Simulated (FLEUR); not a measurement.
# A series of single points on Se

System: Se (3 atoms in the cell).
Method: Kohn-Sham DFT of a periodic cell, PBE, all-electron, no spin polarisation (FLEUR MaX-R8.1 (later development tree)).

The 7 runs differ only in the geometry, by an even scaling of the cell at fixed fractional positions. The structure derives from an entry of the Crystallography Open Database.

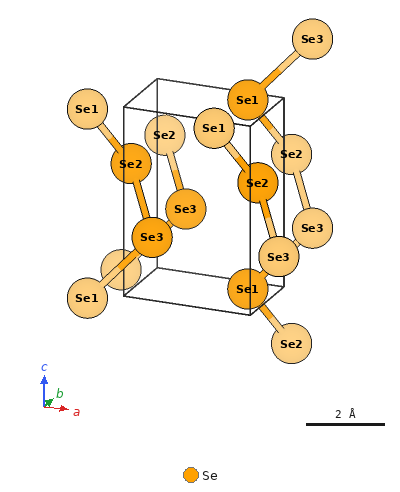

Figure 1. The structure of run 4 (ball-and-stick view of the cell of the calculation, seen slightly off an axis; neighbours outside the cell are drawn fainter; atoms are numbered from 1 in the order of the input).

### Input of run 4
```
<?xml version="1.0" encoding="UTF-8" standalone="no"?>
<fleurInput fleurInputVersion="0.39">
   <comment>
      Se                                                                                                  
   </comment>
   <calculationSetup>
      <cutoffs Kmax="4.13" Gmax="12.8" GmaxXC="12.8" numbands="0"/>
      <scfLoop itmax="60" minDistance="0.00001" maxIterBroyd="15" imix="Anderson" alpha="0.05" precondParam="0.0" spinf="2.0" sdNocoIR="T"/>
      <coreElectrons ctail="T" frcor="F" kcrel="0" coretail_lmax="0"/>
      <xcFunctional name="pbe" relativisticCorrections="F"/>
      <magnetism jspins="1"/>
      <soc l_soc="F" theta="0.0" phi="0.0" spav="F"/>
      <expertModes spex="0" secvar="F"/>
      <geometryOptimization l_f="T" forcealpha="1.0" forcemix="BFGS" epsdisp="0.0005" epsforce="0.0002"/>
      <ldaU l_linMix="F" mixParam="0.05" spinf="1.0"/>
   </calculationSetup>
   <cell>
      <bzIntegration valenceElectrons="48.0" mode="hist" fermiSmearingEnergy="0.00183747">
         <kPointListSelection listName="default-1"/>
         <!-- k-points included here -->
         <xi:include xmlns:xi="http://www.w3.org/2001/XInclude" href="kpts.xml"> </xi:include>
      </bzIntegration>
      <!-- symmetry operations included here -->
      <xi:include xmlns:xi="http://www.w3.org/2001/XInclude" href="sym.xml"> </xi:include>
      <bulkLattice scale="1.0">
         <bravaisMatrix>
            <row-1>    8.2509222052285196     0.0000000000000000     0.0000000000000000</row-1>
            <row-2>   -4.1254611026142598     7.1455082343701859     0.0000000000000000</row-2>
            <row-3>    0.0000000000000000     0.0000000000000000     9.3609473308185596</row-3>
         </bravaisMatrix>
      </bulkLattice>
   </cell>
   <atomSpecies>
      <species name="Selenium (Se)" element="Se" atomicNumber="34">
         <mtSphere radius="2.01" gridPoints="687" logIncrement="0.018"/>
         <atomicCutoffs lmax="8" lnonsphr="6"/>
         <electronConfig flipSpins="F">
            <coreConfig>(1s1/2) (2s1/2) (2p1/2) (2p3/2) (3s1/2) (3p1/2) (3p3/2)</coreConfig>
            <valenceConfig>(3d3/2) (3d5/2) (4s1/2) (4p1/2) (4p3/2)</valenceConfig>
            <stateOccupation state="(4p1/2)" spinUp="0.666667" spinDown="0.666667"/>
            <stateOccupation state="(4p3/2)" spinUp="1.333333" spinDown="1.333333"/>
         </electronConfig>
         <energyParameters s="4" p="4" d="4" f="4"/>
         <lo type="SCLO" l="2" n="3" eDeriv="0"/>
         <lo type="SCLO" l="0" n="4" eDeriv="2"/>
         <lo type="SCLO" l="1" n="4" eDeriv="2"/>
         <lo type="SCLO" l="3" n="4" eDeriv="2"/>
      </species>
   </atomSpecies>
   <atomGroups>
      <atomGroup species="Selenium (Se)">
         <relPos label="                   1">-.2254000000 -.2254000000 .0000000000</relPos>
         <relPos label="                   2">.0000000000 .2254000000 -1.000/3.000</relPos>
         <relPos label="                   3">.2254000000 .0000000000 1.000/3.000</relPos>
         <force calculate="T" relaxXYZ="TTT"/>
      </atomGroup>
   </atomGroups>
   <output dos="F" band="F" slice="F">
      <checks vchk="F" cdinf="F"/>
      <bandDOS minEnergy="-.5*Htr" maxEnergy="0.5*Htr" sigma="0.015" storeEVData="T"/>
      <vacuumDOS vacdos="F" integ="F" star="F" nstars="0" locx1="0.0" locy1="0.0" locx2="0.0" locy2="0.0" nstm="0" tworkf="0.0"/>
      <unfoldingBand unfoldBand="F" supercellX="1" supercellY="1" supercellZ="1"/>
      <plotting iplot="0" polar="F">
         <plot TwoD="T" vec1="  1.0  0.0  0.0" vec2="  0.0  1.0  0.0" vec3="  0.0  0.0  1.0" zero="  0.0  0.0  0.0" file="plot"/>
      </plotting>
      <chargeDensitySlicing numkpt="0" minEigenval="0.0" maxEigenval="0.0" nnne="0" pallst="F"/>
      <specialOutput eonly="F"/>
      <moessbauerParams electricFieldGradient="T" isomerShift="T" coreHyperfine="T" valenceHyperfine="T"/>
      <magneticCircularDichroism mcd="F" energyLo="-10.0" energyUp="0.0"/>
   </output>
  <!-- We include the file relax.xml here to enable relaxations (see documentation) -->
  <xi:include xmlns:xi="http://www.w3.org/2001/XInclude" href="relax.xml"> <xi:fallback/> </xi:include>
</fleurInput>
```

Command:
```bash
inpgen -f crystal.txt -profile fastHighL; fleur_MPI
```

Lattice vectors (Å) and fractional positions of run 4:
```
   4.366200    0.000000    0.000000
  -2.183100    3.781240    0.000000
   0.000000    0.000000    4.953600
Se  0.774600  0.774600  0.000000
Se -0.000000  0.225400  0.666667
Se  0.225400  0.000000  0.333333
```

Run 6 has the same physical settings and fractional positions; its lattice vectors (Å) are:
```
   4.423657    0.000000    0.000000
  -2.211828    3.830999    0.000000
   0.000000    0.000000    5.018786
```

### Results, with one run withheld

| run | volume per atom (Å³) | free energy per atom, from the lowest run given (meV) | gap on the mesh (eV) |
| --- | --- | --- | --- |
| 1 | 25.625 | 59.57 | 1.15 |
| 2 | 26.170 | 38.31 | 1.18 |
| 3 | 26.716 | 21.99 | 1.20 |
| 4 | 27.261 | 10.84 | 1.22 |
| 5 | 27.806 | 3.12 | 1.21 |
| 6 | 28.351 | ? | ? |
| 7 | 28.896 | 0.00 | 1.17 |

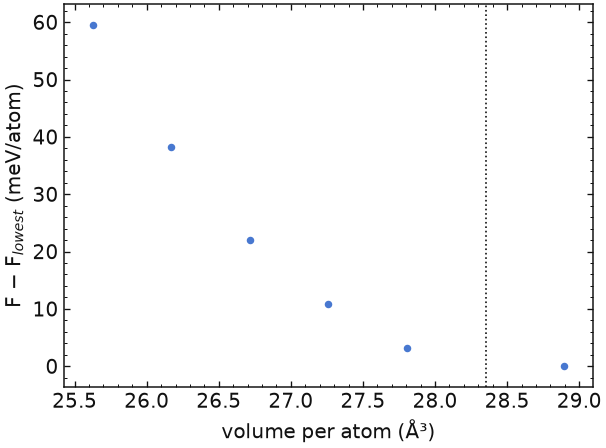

Figure 2. Free energy per atom of the runs given; the dotted line marks run 6.

Fit the runs given and predict run 6.

A cubic polynomial in V^(−2/3) (the Birch–Murnaghan form), fitted to the 6 runs given, misses them by at most 0.26 meV per atom. With x = V^(−2/3) − 0.11099 Å⁻², it reads F = 14.642 + 7425.6 x + 9.0214e+05 x² − 1.8428e+06 x³ (meV per atom). At run 6 it gives −0.15 meV per atom, and the run itself gives −0.34. The fit has its minimum at 28.601 Å³ per atom, where V d²F/dV² gives 52.6 GPa. Cell shape and fractional positions are held, so this is the stiffness under even scaling; the relaxed bulk modulus wasn't computed and can be far lower in a crystal of layers, chains or molecules like this one. The gap on the mesh lies between 1.15 eV (run 1) and 1.22 eV (run 4); run 6 has 1.19 eV. These are gaps of this functional on this mesh, which can miss the band edges; they aren't the measured gap.

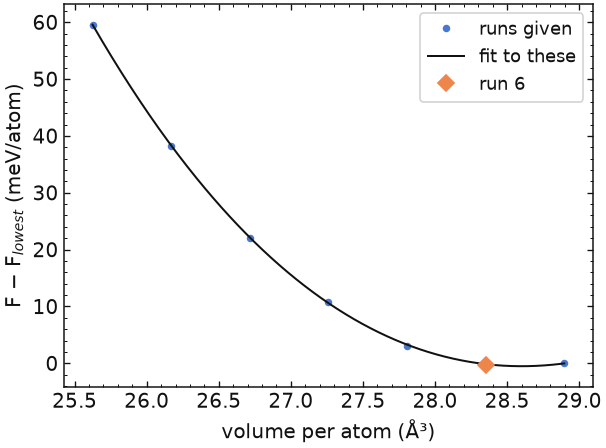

Figure 3. The fit and the withheld run.

### Output (run 6)
```
Welcome to FLEUR        (www.flapw.de)
      MaX-Release 8.1          (www.max-centre.eu)

 ========== k-point set info ==========
 Selected k-point list: default-1
 k-point list type: mesh
 7 x 7 x 6
 Number of k points: 40

 ------------Calculation Setup---------------------------
 Number of MPI-tasks      :            1
 Number of PE/node        :            1
 Number of OMP-threads    :            1
 Most efficient MPI parallelization for:
           1           2           4           5           8          10          20          40
 Additional eigenvalue parallelization possible
 Number of basis functions:          793
 Approximate size of matrices (H+S) per k-point:         0.019 GB
 --------------------------------------------------------

 Iteration:     1   Distance:       4.64207935 me/bohr^3

 Iteration:     2   Distance:       4.39197988 me/bohr^3

 Iteration:     3   Distance:       1.05309124 me/bohr^3

 Iteration:     4   Distance:       0.25719319 me/bohr^3

 Iteration:     5   Distance:       0.16430414 me/bohr^3

 Iteration:     6   Distance:       0.04567867 me/bohr^3

 Iteration:     7   Distance:       0.02363375 me/bohr^3

 Iteration:     8   Distance:       0.00772064 me/bohr^3

 Iteration:     9   Distance:       0.00082130 me/bohr^3

 Iteration:    10   Distance:       0.00062690 me/bohr^3

 Iteration:    11   Distance:       0.00008867 me/bohr^3

 Iteration:    12   Distance:       0.00001643 me/bohr^3

 Iteration:    13   Distance:       0.00001119 me/bohr^3

 Iteration:    14   Distance:       0.00000133 me/bohr^3

 ********************************************************************
 Run finished successfully
 Stop message:
   all done
 ********************************************************************
```

Wall time of the runs with 3 atoms in the input: PBE equation of state (6 runs), 2.9 to 4.1 min each; PBE single point, 4.7 min. They ran on one thread of AMD EPYC 7R43 (Zen 3). This isn't a like-for-like benchmark. The hosts were shared with other jobs.
